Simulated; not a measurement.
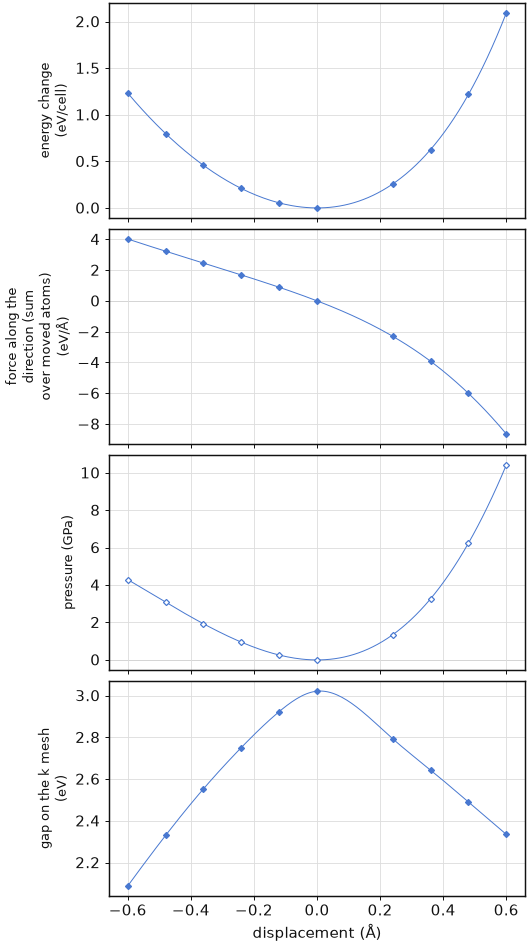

The picture above shows the energy change, force along the direction (sum over moved atoms), pressure and gap on the k mesh against displacement for MgO, space group P-6m2 (No. 187).

Structure:
```yaml
crystal:
  lattice:
    - [1.46886, 2.54414, 2.67979]
    - [-1.46886, -2.54414, 2.67979]
    - [4.40659, -2.54414, 0.00000]
  atoms:
    - { symbol: Mg, position: [0.50000, 0.50000, 0.00000] }
    - { symbol: Mg, position: [0.25000, 0.75000, 0.50000] }
    - { symbol: Mg, position: [0.75000, 0.25000, 0.50000] }
    - { symbol: Mg, position: [0.00000, 0.00000, 0.00000] }
    - { symbol: O, position: [0.75000, 0.75000, 0.33333] }
    - { symbol: O, position: [0.50000, 0.00000, 0.83333] }
    - { symbol: O, position: [0.00000, 0.50000, 0.83333] }
    - { symbol: O, position: [0.25000, 0.25000, 0.33333] }
```

How it was computed, with an electronic-structure code: one atom of a crystal moved along a line, all else fixed, by plane-wave density functional theory with PAW datasets, free energies less that of the undisturbed cell, pressure positive in compression; scalar-relativistic. Level: PBE, no spin polarisation.

- wave cutoff: 420 eV
- k mesh: 6×6×6
- occupations: Gaussian
- smearing width: 0.05 eV
- k shift: (0, 0, 0) (mesh steps)
- start: relaxed
- moved atom: 1
- direction: (0, 1, 0) (Cartesian unit vector)

Is the given structure stable along this path?

Answer. Yes: the energy rises on both sides of the starting structure, which is therefore a minimum along this path.

Read off the course of the force along the direction (sum over moved atoms).

Answer. It falls from 4.0 eV/Å at displacement −0.60 Å to −8.6 eV/Å at 0.60 Å, and changes sign near 0.00 Å.

Timing: 10 of the runs behind this (PBE single point; inputs of 8 atoms) took 7.1 to 11 s of wall time each (median 7.7 s), on one thread of Intel Xeon 6975P-C (Granite Rapids). Launch command: `dft run input.yaml --threads 1 --pin off --max-ram 2560MiB --backend cpu --events-out ev --progress --plain --runs-dir out`. The hosts were shared with other jobs. The program was a development build.
